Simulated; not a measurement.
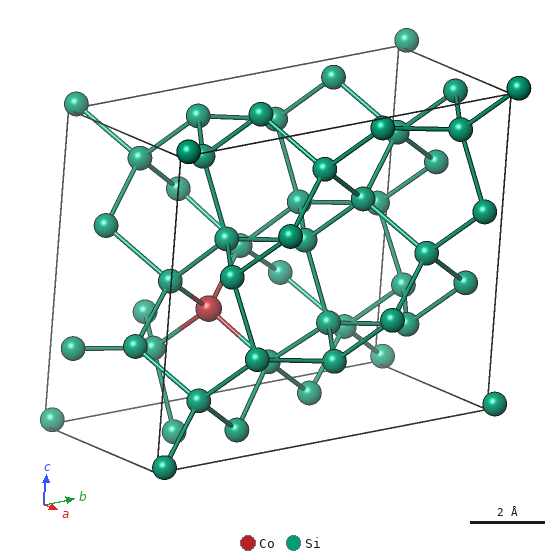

Structure drawing (ball-and-stick), viewed slightly off an axis. The lines enclose the supercell; boundary atoms appear with their images. The host is Si, in a cell of 36 sites, and the cell is neutral.

> What imperfection does the supercell contain?

Cobalt on a silicon site (a substitutional impurity). It is bonded to four Si in a tetrahedral arrangement at about 2.3 Å.

Method: DFT PBE, scalar-relativistic, plane waves, PAW; an energy cutoff of 420 eV, a 2×2×2 grid in reciprocal space, Gaussian smearing of 0.02 eV, collinear spins.

> Does the calculation give a net moment?

Yes, a net moment of 1.0 μB per cell in this solution.

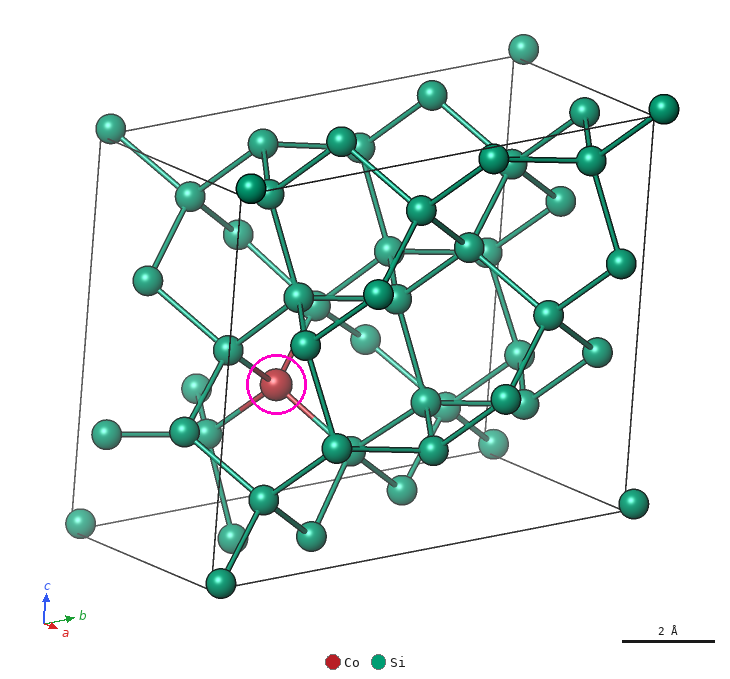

The same cell with a ring at the defect's site.

The atoms were relaxed in the host's cell with DFT PBE, scalar-relativistic, plane waves, PAW.

Run time: the PBE relaxation behind this (36 atoms in its input) took 86 s (wall time) on 4 threads of Intel Xeon 6975P-C (Granite Rapids), with a peak memory of 2.1 GiB. The machine was shared, so the time is rough. The program was a development build.
